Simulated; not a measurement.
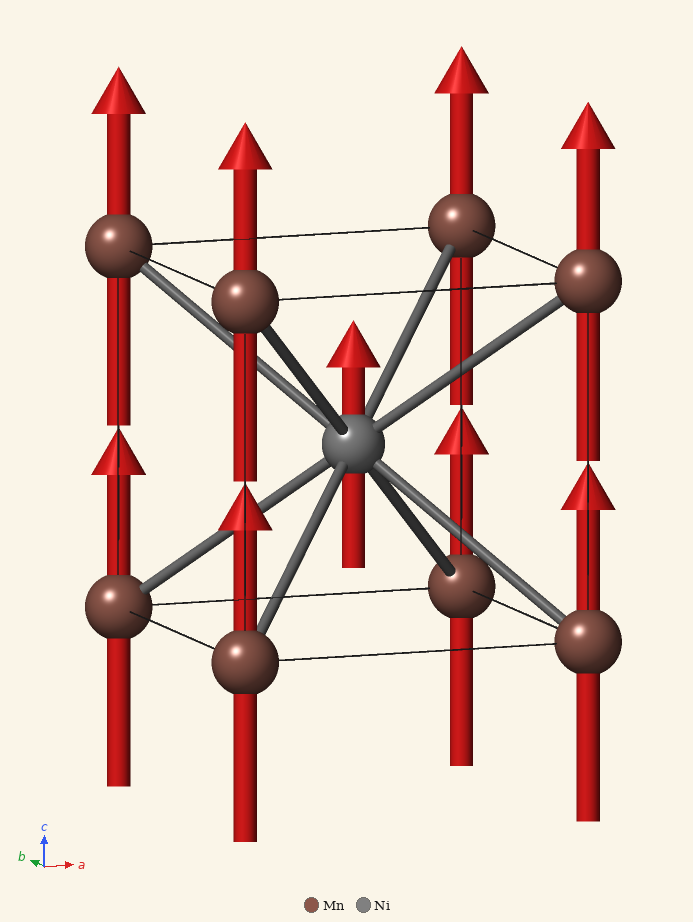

The crystal in a ball-and-stick representation, seen slightly off an axis. The simulation cell is drawn as a box. Arrows are the site magnetic moments above 0.25 μB; longer means larger, and red and blue are up and down (without spin-orbit coupling the axis itself is arbitrary).

This is the state reached for MnNi. The numbers come from an electronic-structure code, DFT PBE, scalar-relativistic, plane waves, PAW, using a cutoff energy of 420 eV, a 16×16×16 mesh of k-points, Gaussian smearing of 0.15 eV, collinear spins.

Which kind of magnetic order is this?

Ferromagnetic (within this cell). Site moments: 1 Mn +3.6 μB and 1 Ni +0.8 μB. The net spin moment of the whole cell is 4.5 μB.

The model was built from a structure as deposited in the Crystallography Open Database. Earlier steps of the study may have refined or changed the cell and positions. It was run through an electronic-structure code as a DFT input.

At this level of theory the cell isn't at rest (stretched, at -8 GPa), so its distances can differ from those at equilibrium, the more so the softer the solid, and its magnetic state may change on relaxation.

Time and hardware: the PBE single point behind this (2 atoms in its input) took 15 s of wall time on one thread (processor not recorded). The program was a development build.
